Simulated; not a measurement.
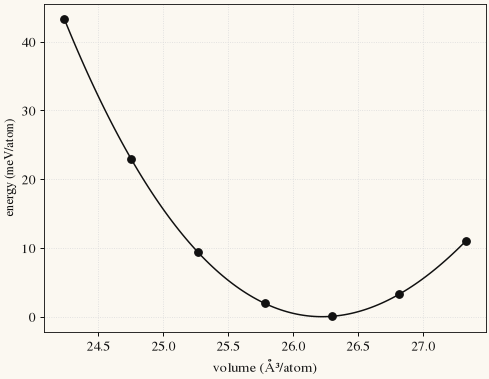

Plotted: energy against volume.

How it was computed, with an electronic-structure code: all-electron LAPW DFT, no spin polarisation; energies at scaled volumes of the given cell, shape and fractions fixed, counted from the fit's minimum, third-order Birch-Murnaghan fit. Level: r2SCAN.

Question: For which of these solids was it computed?
A. ZrSe₂, P-3m1 (No. 164)
B. WC, P-6m2 (No. 187)
C. W, Fm-3m (No. 225)

Answer: A, ZrSe₂: energy from 0.04 meV/atom to 43.37 meV/atom, V0 26.22 Å³/atom, B0 81 GPa. The others give: WC, energy from 0.16 meV/atom to 59.09 meV/atom, V0 10.41 Å³/atom, B0 404 GPa; W, energy from 1 meV/atom to 118 meV/atom, V0 16.19 Å³/atom, B0 302 GPa.

For WC, limits of the calculation: the atomic fractions, and in a volume scan the shape, are frozen while scaling, which makes layered, chain and framework solids too stiff.

For ZrSe₂, limits of the calculation: the atomic fractions, and in a volume scan the shape, are frozen while scaling, which makes layered, chain and framework solids too stiff.

Timing: 3 timed runs behind this (r2SCAN equation of state) took 59 s to 6.7 min of wall time each, on 1 to 2 threads of various Arm Neoverse and Intel Xeon processors. The hosts were shared, and the program was a development build.
